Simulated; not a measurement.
System: a slab cut from Si (slab content Si₃₂), space group Ia-3 (No. 206).

Starting cell:
```yaml
crystal:
  lattice:
    - [-3.32360, 3.32360, 3.32360]
    - [3.32360, -3.32360, 3.32360]
    - [3.32360, 3.32360, -3.32360]
  atoms:
    - { symbol: Si, position: [0.20140, 0.20140, 0.20140] }
    - { symbol: Si, position: [0.50000, 0.00000, 0.29860] }
    - { symbol: Si, position: [0.29860, 0.50000, 0.00000] }
    - { symbol: Si, position: [0.00000, 0.29860, 0.50000] }
    - { symbol: Si, position: [0.79860, 0.79860, 0.79860] }
    - { symbol: Si, position: [0.50000, 0.00000, 0.70140] }
    - { symbol: Si, position: [0.70140, 0.50000, 0.00000] }
    - { symbol: Si, position: [0.00000, 0.70140, 0.50000] }
```

Calculation: spacing and rumpling of the atomic planes of a slab cut from the relaxed bulk cell along the Miller plane (conventional indices), bottom to top, after all atoms relax, plane waves with PAW datasets, Γ-centred k mesh. Level: r2SCAN, no spin polarisation.

| setting | value |
| --- | --- |
| space group in which the indices count | 206 |
| Miller index h | 1 |
| Miller index k | 0 |
| Miller index l | 0 |
| top plane | Si |
| bottom plane | Si |
| planes | 8 |
| surface cell | (1, 1) |
| slab thickness as cut | 11.31 Å |
| vacuum | 15 Å |
| surface area | 44.19 Å² |
| surface a | 6.647 Å |
| surface b | 6.647 Å |
| surface angle | 90 ° |
| slab atoms | 32 |
| wave cutoff | 500 eV |
| k mesh | 5×5×1 |
| occupations | Gaussian |
| smearing width | 0.1 eV |
| boundary | dipole corrected |

Predict the spacing change of each pair of planes. The cases: 1–2; 2–3; 3–4; 4–5; 5–6; 6–7; 7–8.

The least value, −0.130 Å, is that of 1–2 and 7–8, and the largest, 0.014 Å, that of 2–3 and 6–7. In rising order: 1–2 (−0.130), 7–8 (−0.130), 4–5 (−0.020), 3–4 (−0.002), 5–6 (−0.002), 2–3 (0.014), 6–7 (0.014), in Å. The spacing to next, in Å, is 1.208 for 1–2, 1.999 for 2–3, 1.337 for 3–4, 1.965 for 4–5, 1.337 for 5–6, 1.999 for 6–7 and 1.208 for 7–8.

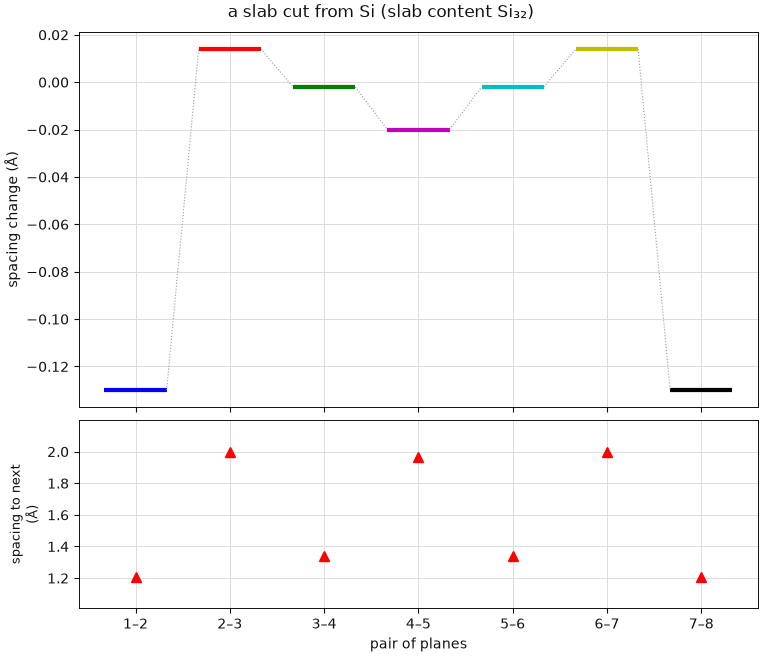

Keep in mind: the gap is small or closes, and spin-orbit coupling could change it; coarse k mesh; xc potential rough in thin density.

Wall times: r2SCAN single point (2 runs, 8 to 32 atoms), 1.9 to 35 s each on 4 threads of AMD EPYC 9R45 (Zen 5); r2SCAN cell relaxation (8 atoms), 54 s on 2 threads of Arm Neoverse V1; r2SCAN relaxation (32 atoms), 1.9 min on 4 threads of AMD EPYC 9R45 (Zen 5). Launch command of the longest: `dft run input.yaml --threads 4 --pin off --max-ram 10240MiB --backend cpu --events-out ev --progress --plain --runs-dir out`. Each time covers all that its run computed. The hosts were shared with other jobs. The program was a development build.
